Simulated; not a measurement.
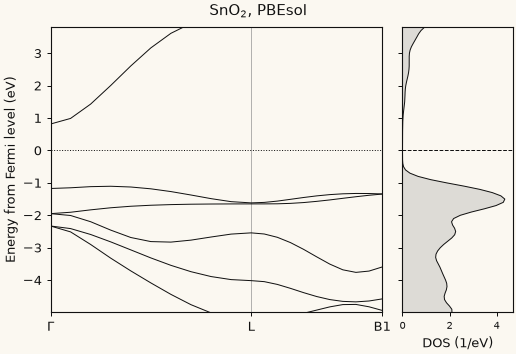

Band structure and density of states. Energies are counted from the Fermi level. The DOS curve is built from the levels of the k mesh with Gaussians 0.55 eV wide, which also blur the band edges; ripples of that width can come from the mesh.

The input:

```yaml
crystal:
  lattice:
    - [1.6170930752, 0.9336291223, 4.800592584]
    - [-1.6170930752, 0.9336291223, 4.800592584]
    - [0.0, -1.8672582446, 4.800592584]
  atoms:
    - { symbol: Sn, position: [0.5, 0.5, 0.5] }
    - { symbol: O, position: [0.76283, 0.76283, 0.76283] }
    - { symbol: O, position: [0.23717, 0.23717, 0.23717] }
kpoints:
  mp_grid: { grid: [10, 10, 10] }
  band_path:
    path:
      - [0.0, 0.0, 0.0]
      - [0.5, 0.0, 0.0]
      - [0.5, 0.1918821804, -0.1918821804]
    npoints: 10
scf:
  occupations: { method: fermi_dirac, width: 0.05 }
hamiltonian:
  xc: pbesol
  pseudopotentials: { kind: all_electron, lapw: { basis_error: 0.002 } }
output:
  forces: true
  stress: true
  eigenvalues: true
```

System: SnO₂, space group R-3m (No. 166), 3 atoms in the primitive cell.

Method: PBEsol, all-electron LAPW, no spin polarisation, no spin-orbit coupling, 10×10×10 k mesh.

Is there a gap? Give its size, its kind and where the band edges lie.

Answer. The bands leave a gap. The gap along this path is 1.92 eV and indirect, from the valence-band top between Γ and L to the conduction-band bottom at Γ; the smallest direct gap is 1.99 eV, at Γ. At Γ the top valence band lies only 0.07 eV lower.

Where is the tallest peak of the filled states in the window?

Answer. Within the window shown, the tallest peak of the filled states lies 0.4 eV under the valence-band top, at about 4.4 states per eV and cell.

LDA, GGA and most meta-GGA functionals understate gaps. The cell is at −5 GPa in this functional. The usual form of SnO2 is rutile. In reduced coordinates of the cell that was run, L is (0.5, 0, 0) and B1 is (0.5, 0.192, −0.192).

Cost: the PBEsol band structure behind this (3 atoms in its input) took 30 s (wall time) on 2 threads of Intel Xeon at 2.7 GHz. Command: `dft run input.yaml --threads 2 --pin off --max-ram 6144MiB --backend cpu --events-out ev --progress --plain --runs-dir out`. The host was shared, and the program was a development build.
